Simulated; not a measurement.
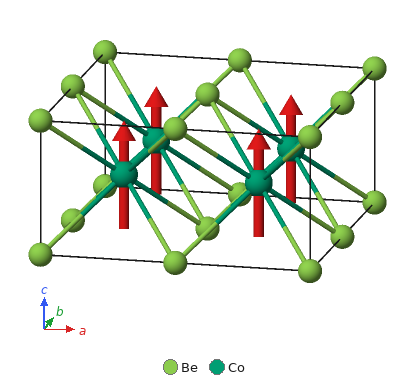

Structure drawing (ball-and-stick), viewed slightly off an axis. Atoms at the boundary of the simulation cell (the box) are drawn once for each face, edge or corner they touch. Arrows are the site magnetic moments above 0.25 μB; longer means larger, and red and blue are up and down (without spin-orbit coupling the axis itself is arbitrary).

This is the state reached for BeCo. The calculation used DFT PBE, scalar-relativistic, plane waves, PAW, with a kinetic-energy cutoff of 420 eV, k-points on a 6×6×10 grid, Gaussian smearing of 0.1 eV, collinear spins.

> Which kind of magnetic order is this?

Ferromagnetic (within this cell). Site moments: 4 Co +0.4 μB. The net spin moment of the whole cell is 1.4 μB.

The model was built from a structure based on an entry of the Crystallography Open Database. Earlier steps of the study may have refined or changed the cell and positions. It was run through an electronic-structure code as a DFT input.

The PBE single point behind this (8 atoms in its input) took 19 s on 2 threads of Arm Neoverse V2, with a peak memory of 0.61 GiB. Command: `dft run input.yaml --threads 2 --pin off --max-ram 5120MiB --backend cpu --events-out ev --progress --plain --runs-dir out`. The host was shared, and the program was a development build.
